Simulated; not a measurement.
# What a change does: single-point calculation on GaP

System: GaP (P6₃mc, 4 atoms in the cell).
Method of the first run: DFT PBEsol, scalar-relativistic, plane waves, PAW, PAW set soft_1, no spin polarisation.

The structure derives from a Materials Project entry. Text and figures count atoms from 1; the logs count them from 0 in places.

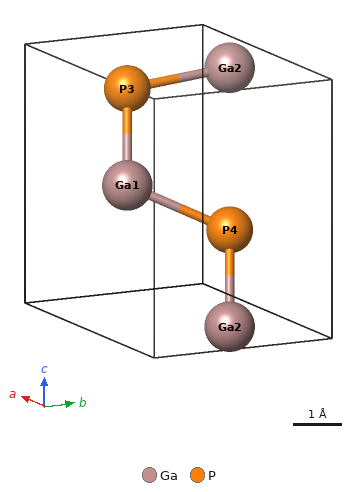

The input geometry (ball-and-stick view of the cell of the calculation, seen at an oblique angle; atoms are numbered from 1 in the order of the input). Near neighbours in the crystal (not all of them lie inside the picture): Ga has 4 P at 2.27 to 2.38 Å; P has 4 Ga at 2.27 to 2.38 Å.

## The input, the first run
```yaml
crystal:
  lattice:
    - [3.9098, 0.0, 0.0]
    - [-1.9549, 3.3859861237, 0.0]
    - [0.0, 0.0, 6.066]
  atoms:
    - { symbol: Ga, position: [0.6666666667, 0.3333333333, 0.5000605431] }
    - { symbol: Ga, position: [0.3333333333, 0.6666666667, 6.05431e-05] }
    - { symbol: P, position: [0.6666666667, 0.3333333333, 0.8739394569] }
    - { symbol: P, position: [0.3333333333, 0.6666666667, 0.3739394569] }
basis:
  ecutwfc: 420
kpoints:
  mp_grid: { grid: [9, 9, 4] }
hamiltonian:
  xc: pbesol
  pseudopotentials: { kind: paw, paw: { folder: soft_1 } }
scf:
  occupations: { method: gaussian, width: 0.05 }
output:
  forces: true
  stress: true
  eigenvalues: true
```

Command:
```bash
dft run input.yaml --threads 1 --pin off --max-ram 2048MiB --backend cpu --events-out ev --progress --plain --runs-dir out
```

Hardware: 1 thread of Arm Neoverse N1, 98 GiB of memory available, shared host.

## Output, shortened to warnings, some set-up lines, iterations and results (the first run)
```
Warning: [file] the record states the generating functional pbe (its physics header spells it `PBE`), which answers neither for hamiltonian.xc's functional nor for the pbesol family's — results may be inconsistent (PPs are generated against a specific XC)
Warning: [file] the record states the generating functional pbe (its physics header spells it `PBE`), which answers neither for hamiltonian.xc's functional nor for the pbesol family's — results may be inconsistent (PPs are generated against a specific XC)
Basis set: ecut = 420 eV, 1557 PW (Γ), exchange–correlation on 54×54×90 points (8 copies of the dense FFT grid, shifted against one another)
Symmetry: 12 space group operations
k-points: 36 of 324 (time reversal used)
Initial density: superposition of atomic densities (chi_scale 0.1, normalization cell, long waves kept (reshape's long-wave potential 0.00 eV rms))
[...]
SCF iter   1: F=—  HF=-8968.300092 eV  |F-HF|=—  |Δ(HF+E_count)|=         —  Δρ=4.53e-2  dr2=1.31e0  ethr=3.10e-3  ⟨swp⟩=6.7  Hψ=4181  notcnv=0
SCF iter   2: F=—  HF=-8968.040968 eV  |F-HF|=—  |Δ(HF+E_count)|=   2.59e-1  Δρ=2.60e-2  dr2=3.86e-1  ethr=3.10e-3  ⟨swp⟩=2.0  Hψ=1224  notcnv=0
SCF iter   3: F=—  HF=-8967.979481 eV  |F-HF|=—  |Δ(HF+E_count)|=   6.15e-2  Δρ=5.29e-3  dr2=2.23e-2  ethr=1.07e-3  ⟨swp⟩=2.2  Hψ=1479  notcnv=0
SCF iter   4: F=—  HF=-8967.960977 eV  |F-HF|=—  |Δ(HF+E_count)|=   1.85e-2  Δρ=2.01e-3  dr2=5.36e-3  ethr=6.20e-5  ⟨swp⟩=2.0  Hψ=1584  notcnv=0
SCF iter   5: F=—  HF=-8967.961264 eV  |F-HF|=—  |Δ(HF+E_count)|=   2.88e-4  Δρ=8.79e-4  dr2=7.63e-4  ethr=1.49e-5  ⟨swp⟩=2.1  Hψ=1458  notcnv=0
SCF iter   6: F=—  HF=-8967.961977 eV  |F-HF|=—  |Δ(HF+E_count)|=   7.13e-4  Δρ=1.18e-4  dr2=1.63e-5  ethr=2.12e-6  ⟨swp⟩=2.3  Hψ=1200  notcnv=0
SCF iter   7: F=—  HF=-8967.962000 eV  |F-HF|=—  |Δ(HF+E_count)|=   2.32e-5  Δρ=3.40e-5  dr2=8.84e-7  ethr=4.53e-8  ⟨swp⟩=2.5  Hψ=1384  notcnv=0
SCF iter   8: F=-8967.962002 eV  HF=-8967.962002 eV  |F-HF|=2.57e-8  |Δ(HF+E_count)|=   2.01e-6  Δρ=5.24e-6  dr2=2.32e-8  ethr=2.78e-10  ⟨swp⟩=8.2  Hψ=4053  notcnv=0
SCF 1 converged in 8 iterations: F = -8967.962002 eV  dr2 = 2.32e-8
SCF converged after 8 iterations
Free energy (F): -8967.962002 eV
Harris-Foulkes:  -8967.962002 eV  (|F-HF|=2.57e-8)
Internal energy: -8967.962002 eV  (E = F + TS)
E sigma→0 (E₀):  -8967.962002 eV
Fermi energy:    7.526204 eV
--- Per-component energies (eV) ---
  E_band       = -118.345624
  E_kinetic    = 362.107436
  E_local      = -3353.641922  (includes V_loc(G=0)·N_el)
  E_nonlocal   = -118.276019
  E_hartree    = 2028.772860
  E_xc         = -270.520353
  E_vxc        = -234.958023  (∫ρ·V_xc dr)
  E_paw        = -4991.428340  (= ΣΔE_a)
  E_vpaw       = -831.121223  (= ΣTr[D̂ρ^β])
  E_aug_tail   = -0.000450  (compensation charges beyond the density's cutoff)
  E_ewald      = -2626.793366
  E_core_change = 1.818150  (= ΣΔE_core)
  E_smearing   = -0.000000  (= −TS)
  E_closure    = 0.000000  (closes the sum)
  Σ components = -8967.962002   (vs F -8967.962002, Δ=0.00e0)
--- Forces (eV/Å), atoms counted from 1 ---
  atom   1  Ga     0.00000000     0.00000000    -0.66404315
  atom   2  Ga    -0.00000000    -0.00000000    -0.66404315
  atom   3  P     -0.00000000    -0.00000000     0.66405080
  atom   4  P      0.00000000     0.00000000     0.66405080
  max |Σ_I F_I| component: 1.53e-5 eV/Å
--- Stress (GPa, compression-positive) ---
       -3.566851       0.000000      -0.000000
        0.000000      -3.566851       0.000000
       -0.000000       0.000000       9.310448
  P = ⅓ Tr σ = 0.7256 GPa (7.256 kbar)
```

The second run used a changed input.

## The two runs side by side

| quantity | the first run | the second run |
| --- | --- | --- |
| outcome | converged | converged |
| free energy per atom (eV) | −2241.9905 | −2241.9370 |
| gap on the mesh (eV) | 0.75 | 0.69 |
| pressure (GPa) | 0.73 | −7.26 |
| volume per atom (Å³) | 20.08 | 22.59 |
| largest force (eV/Å) | 0.664 | 0.108 |
| SCF iterations | 8 | 8 |
| irreducible k-points | 36 | 36 |
| plane waves at Γ | 1557 | 1823 |
| wall time (shared host) | 13 s | 13 s |

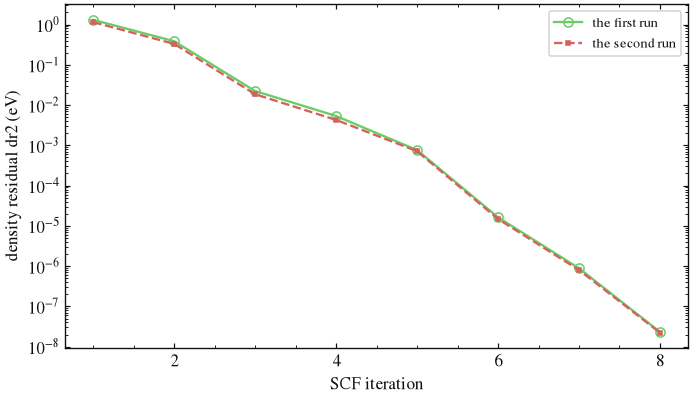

Convergence of the two runs: density residual dr2 against the SCF iteration. The first run takes 8 iterations in all, and the second run takes 8.

What was changed in the input?

The change (lines with − go, lines with + come):
```diff
-    - [0.0, 0.0, 6.066]
+    - [0.0, 0.0, 6.8243]
```

With the same functional and potentials, the second run lies 53.5 meV per atom higher. The gap on the mesh goes from 0.75 to 0.69 eV. The pressure goes from 0.73 to −7.26 GPa. The largest force goes from 0.664 to 0.108 eV/Å. The volume per atom goes from 20.08 to 22.59 Å³. The number of SCF iterations is the same. The plane waves at Γ go from 1557 to 1823.

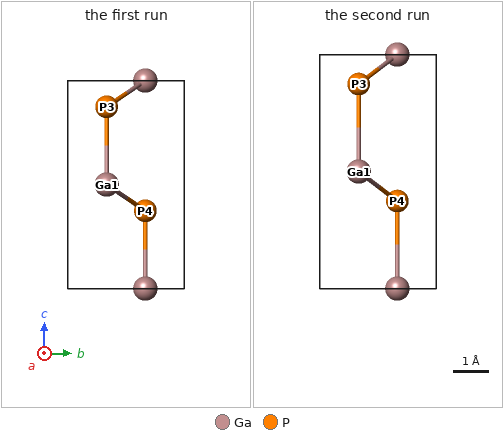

The two input geometries at one scale (ball-and-stick view of the cell of the calculation, along the a axis). The atoms keep their places relative to the cell (all moves are under 0.005 Å). Cell: a = b stay at 3.910 Å, c 6.066 → 6.824 Å (+12.5 %). Volume +12.5 %. Among the contacts that change: Ga–P 2.268 → 2.551 Å, Ga–P 2.383 → 2.416 Å.

## Output, shortened to warnings, some set-up lines, iterations and results (the second run)
```
Warning: [file] the record states the generating functional pbe (its physics header spells it `PBE`), which answers neither for hamiltonian.xc's functional nor for the pbesol family's — results may be inconsistent (PPs are generated against a specific XC)
Warning: [file] the record states the generating functional pbe (its physics header spells it `PBE`), which answers neither for hamiltonian.xc's functional nor for the pbesol family's — results may be inconsistent (PPs are generated against a specific XC)
Basis set: ecut = 420 eV, 1823 PW (Γ), exchange–correlation on 54×54×96 points (8 copies of the dense FFT grid, shifted against one another)
Symmetry: 12 space group operations
k-points: 36 of 324 (time reversal used)
Initial density: superposition of atomic densities (chi_scale 0.1, normalization cell, long waves kept (reshape's long-wave potential 0.00 eV rms))
[...]
SCF iter   1: F=—  HF=-8968.026577 eV  |F-HF|=—  |Δ(HF+E_count)|=         —  Δρ=4.10e-2  dr2=1.15e0  ethr=3.10e-3  ⟨swp⟩=6.6  Hψ=4147  notcnv=0
SCF iter   2: F=—  HF=-8967.810221 eV  |F-HF|=—  |Δ(HF+E_count)|=   2.16e-1  Δρ=2.33e-2  dr2=3.31e-1  ethr=3.10e-3  ⟨swp⟩=2.0  Hψ=1224  notcnv=0
SCF iter   3: F=—  HF=-8967.760253 eV  |F-HF|=—  |Δ(HF+E_count)|=   5.00e-2  Δρ=4.31e-3  dr2=1.86e-2  ethr=9.19e-4  ⟨swp⟩=3.0  Hψ=1589  notcnv=0
SCF iter   4: F=—  HF=-8967.747374 eV  |F-HF|=—  |Δ(HF+E_count)|=   1.29e-2  Δρ=1.71e-3  dr2=4.28e-3  ethr=5.16e-5  ⟨swp⟩=2.0  Hψ=1585  notcnv=0
SCF iter   5: F=—  HF=-8967.747411 eV  |F-HF|=—  |Δ(HF+E_count)|=   3.69e-5  Δρ=7.61e-4  dr2=7.15e-4  ethr=1.19e-5  ⟨swp⟩=2.1  Hψ=1435  notcnv=0
SCF iter   6: F=—  HF=-8967.748077 eV  |F-HF|=—  |Δ(HF+E_count)|=   6.66e-4  Δρ=1.05e-4  dr2=1.48e-5  ethr=1.99e-6  ⟨swp⟩=2.1  Hψ=1128  notcnv=0
SCF iter   7: F=—  HF=-8967.748090 eV  |F-HF|=—  |Δ(HF+E_count)|=   1.33e-5  Δρ=2.92e-5  dr2=7.99e-7  ethr=4.11e-8  ⟨swp⟩=2.0  Hψ=1074  notcnv=0
SCF iter   8: F=-8967.748092 eV  HF=-8967.748092 eV  |F-HF|=3.57e-8  |Δ(HF+E_count)|=   2.19e-6  Δρ=5.11e-6  dr2=2.22e-8  ethr=2.78e-10  ⟨swp⟩=8.6  Hψ=4102  notcnv=0
SCF 1 converged in 8 iterations: F = -8967.748092 eV  dr2 = 2.22e-8
SCF converged after 8 iterations
Free energy (F): -8967.748092 eV
Harris-Foulkes:  -8967.748092 eV  (|F-HF|=3.57e-8)
Internal energy: -8967.748092 eV  (E = F + TS)
E sigma→0 (E₀):  -8967.748092 eV
Fermi energy:    6.154067 eV
--- Per-component energies (eV) ---
  E_band       = -159.874639
  E_kinetic    = 354.832263
  E_local      = -3504.797209  (includes V_loc(G=0)·N_el)
  E_nonlocal   = -119.516275
  E_hartree    = 2085.013551
  E_xc         = -266.838822
  E_vxc        = -230.181959  (∫ρ·V_xc dr)
  E_paw        = -4990.931009  (= ΣΔE_a)
  E_vpaw       = -830.239498  (= ΣTr[D̂ρ^β])
  E_aug_tail   = -0.000415  (compensation charges beyond the density's cutoff)
  E_ewald      = -2527.328327
  E_core_change = 1.818150  (= ΣΔE_core)
  E_smearing   = -0.000000  (= −TS)
  E_closure    = 0.000000  (closes the sum)
  Σ components = -8967.748092   (vs F -8967.748092, Δ=0.00e0)
--- Forces (eV/Å), atoms counted from 1 ---
  atom   1  Ga     0.00000000     0.00000000     0.10835129
  atom   2  Ga     0.00000000    -0.00000000     0.10835129
  atom   3  P     -0.00000000    -0.00000000    -0.10834964
  atom   4  P     -0.00000000     0.00000000    -0.10834964
  max |Σ_I F_I| component: 3.31e-6 eV/Å
--- Stress (GPa, compression-positive) ---
       -4.929421       0.000000      -0.000000
        0.000000      -4.929421       0.000000
       -0.000000       0.000000     -11.914922
  P = ⅓ Tr σ = -7.2579 GPa (-72.579 kbar)
```

For both runs: Warnings: the PAW datasets were made with another functional.
